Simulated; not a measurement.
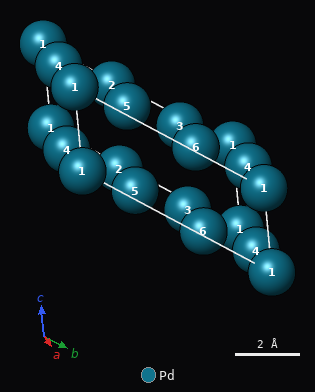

A crystal of Pd (set up in Immm), before the relaxation. The picture is a spheres-only view of the cell of the calculation, seen slightly off an axis.

Case: film's bulk on the substrate's plane, third vector and atoms relaxed.

Level of theory: DFT PBE+D3(BJ), scalar-relativistic, plane waves, PAW.

Input
```yaml
crystal:
  lattice:
    - [5.468436245, 0.0, 0.0]
    - [-2.7342181225, 7.8930078453, 0.0]
    - [-1.3671090613, -1.3155013075, 2.0039109491]
  atoms:
    - { symbol: Pd, position: [0.0, 0.0, 0.0] }
    - { symbol: Pd, position: [0.1666666667, 0.3333333333, 0.0] }
    - { symbol: Pd, position: [0.3333333333, 0.6666666667, 0.0] }
    - { symbol: Pd, position: [0.5, 0.0, 0.0] }
    - { symbol: Pd, position: [0.6666666667, 0.3333333333, 0.0] }
    - { symbol: Pd, position: [0.8333333333, 0.6666666667, 0.0] }
basis:
  ecutwfc: 420
kpoints:
  mp_grid: { grid: [7, 5, 17] }
hamiltonian:
  xc: pbe
  dispersion: d3bj
scf:
  occupations: { method: gaussian, width: 0.1 }
output:
  forces: true
  stress: true
  eigenvalues: true
relax:
  adjacent_minimum: "off"
  f_tol: 0.01
  max_steps: 50
  cell: { fix: [a, b, gamma], stress_tol: 0.1 }
```

Command:
```bash
dft run input.yaml --threads 8 --pin off --max-ram 20480MiB --backend cpu --events-out ev --progress --plain --runs-dir out
```

Q: What does the optimiser find from here?

A: The energy falls by 2.7 meV per cell of the calculation in 2 accepted moves (3 points after the start). All forces vanish by symmetry, so only the cell relaxes. The pressure goes from 4.76 to 3.45 GPa. The SCF was repeated once at an unchanged geometry on a basis and grid sized afresh for the cell, which shifted the energy by 0.2 meV per cell of the calculation at most. No atom moves by more than 0.005 Å relative to the cell. The volume changes by +0.6 %, with a unchanged at 5.468 Å, b unchanged at 8.353 Å, c 2.760 → 2.771 Å (+0.4 %). Near-neighbour distances that change, for instance: Pd1–Pd1 2.760 → 2.771 Å. The space group stays Immm (No. 71). Cost: 20 s on 8 threads of Intel(R) Xeon(R) 6975P-C (Granite Rapids), with other jobs on the host, peak memory 1.5 GiB.
